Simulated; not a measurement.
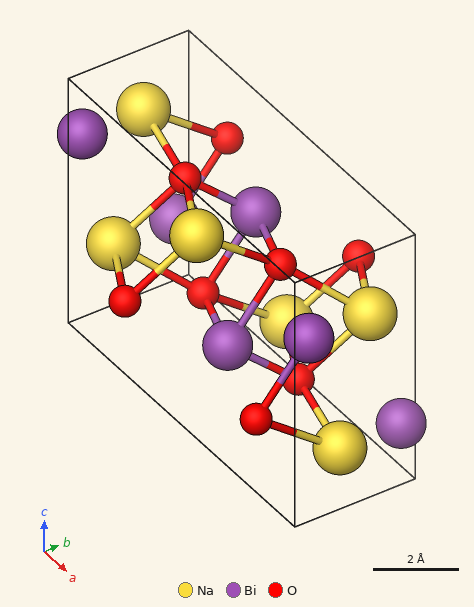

This ball-and-stick model is shown slightly off an axis. The conventional unit cell is outlined; an atom on or near a face, edge or corner is repeated at each equivalent position.

Cell dimensions are a = 7.39 Å, b = 7.26 Å, c = 5.88 Å, α = 90.00°, β = 127.69°, γ = 90.00°.

Bond cut-offs: Bi–O up to 2.63 Å, Na–O up to 3.00 Å (cut-off distances).

The composition is NaBiO₂.

> To which lattice type does it belong?

Base-centred monoclinic.

> What is the Hermann-Mauguin symbol of the space group?

C2/c (No. 15), with Na on 4e, Bi on 4e and O on 8f.

> In how many dimensions do the bonds extend?

With all bonds counted the structure is a three-dimensional framework. Leaving out the bonds to Na, what remains is BiO2 chains along [001].

Starting structure: a structure as deposited in the Crystallography Open Database. Earlier steps of the study may have refined or changed the cell and positions. A calculation with the program used it as input.

Time and hardware: the PBEsol single point behind this (8 atoms in its input) took 8.4 s of wall time on one thread of Arm Neoverse V1, with a peak memory of 0.41 GiB. The host was shared, and the program was a development build.
